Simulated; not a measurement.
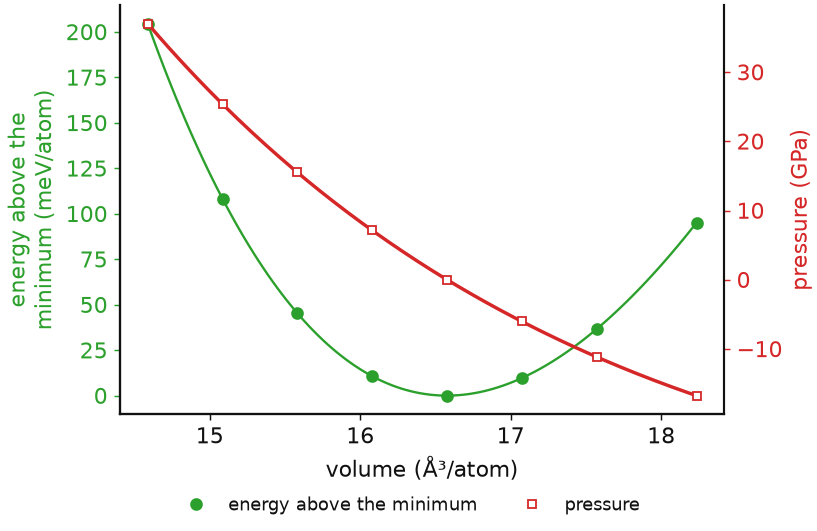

The figure shows the energy above the minimum and pressure against volume for ZrRu₂, space group P6_3/mmc (No. 194).

Cell as given: a = 5.173 Å, b = 5.173 Å, c = 8.585 Å, α = 90.00°, β = 90.00°, γ = 120.00°; 12 atoms.

Method: third-order Birch-Murnaghan fit to density functional energies at scaled volumes of the given relaxed cell, shape and atoms relaxed at each volume (as far as symmetry leaves them free); energies count from the fitted minimum; plane waves with PAW datasets, Γ-centred k mesh. Level: PBE, no spin polarisation.

wave cutoff 420 eV; k mesh 9×9×4; occupations Gaussian; smearing width 0.1 eV.

Question: Give the fitted equation-of-state parameters.

Answer: A third-order Birch–Murnaghan fit gives V0 = 16.58 Å³/atom, B0 = 218 GPa and B′ = 4.4.

Question: How does the pressure vary with volume?

Answer: It falls from 36.99 GPa at volume 14.588 Å³/atom to −16.75 GPa at 18.235 Å³/atom, and changes sign near 16.58 Å³/atom.

Question: Is there a gap?

Answer: No, the levels on the k mesh show a metal at every point.

Wall times with 12 atoms in the input, where recorded: PBE cell relaxation, 1.9 min; PBE fixed-volume relaxation (7 runs), 1.9 to 2.3 min each. They ran on 2 threads (processor not recorded). The times give a sense of scale, and aren't a controlled comparison. The program was a development build.
